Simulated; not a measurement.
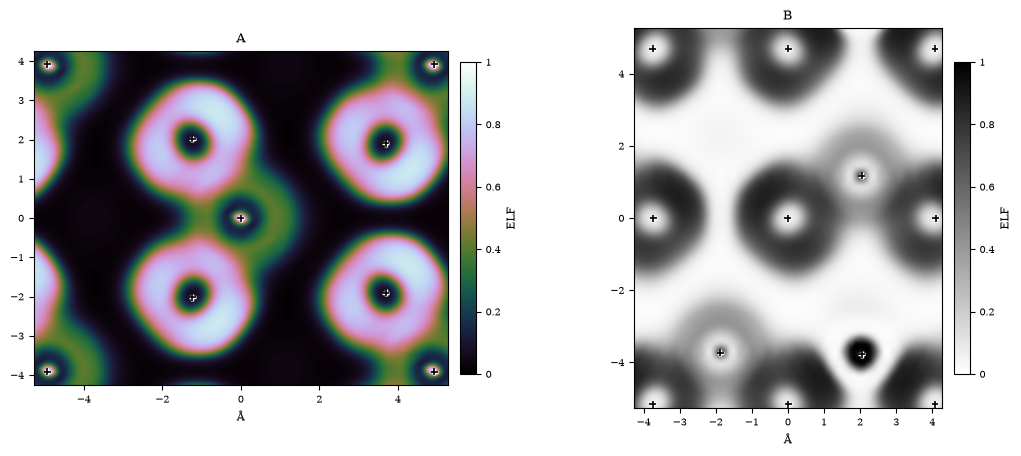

The ELF of 2 systems, each on a plane through atoms (crosses mark nuclei in the plane).

The calculation used an electronic-structure code, DFT LDA, scalar-relativistic, plane waves, PAW.

System 1: GeSe2, the (11̄0) plane of the conventional cell. Space group I-42d; a structure from a database of computed crystals, not necessarily the ambient phase; PAW files of the earlier set (soft_1).

```
CELL_PARAMETERS angstrom
5.53539 0.00000 0.00000
0.00000 5.53539 0.00000
0.00000 0.00000 9.84732
ATOMIC_POSITIONS crystal
Ge 0.00000 0.50000 0.25000
Ge 0.50000 0.00000 0.75000
Ge 0.00000 0.00000 0.00000
Ge 0.50000 0.50000 0.50000
Se 0.25000 0.23546 0.37500
Se 0.75000 0.73546 0.87500
Se 0.73546 0.25000 0.12500
Se 0.23546 0.75000 0.62500
Se 0.26454 0.75000 0.12500
Se 0.76454 0.25000 0.62500
Se 0.25000 0.26454 0.87500
Se 0.75000 0.76454 0.37500
```

System 2: LiGe4Se8 (cell charge +1, with a compensating background) (cell with a defect), the (110) plane of the calculation cell. PAW files of the earlier set (soft_1).

Question: Match each panel to its system.

Answer: Panel A is system 1, GeSe2: the plane holds Ge and Se. Ge–Se (2.36 Å): the ELF is about 0.75 at the midpoint. Panel B is system 2, LiGe4Se8: the plane holds Ge, Se and Li. Ge–Se (2.36 Å): the ELF is about 0.75 at the midpoint.

Wall-clock times: LDA cell relaxation (6 atoms), 27 s; LDA relaxation (13 atoms), 5.4 min. They ran on 4 threads of AMD EPYC 7R43 (Zen 3). Launch command: `dft run input.yaml --threads 4 --pin off --max-ram 8192MiB --backend cpu --events-out ev --progress --plain --runs-dir out`. This isn't a like-for-like benchmark. The hosts were shared with other jobs. The program was a development build.
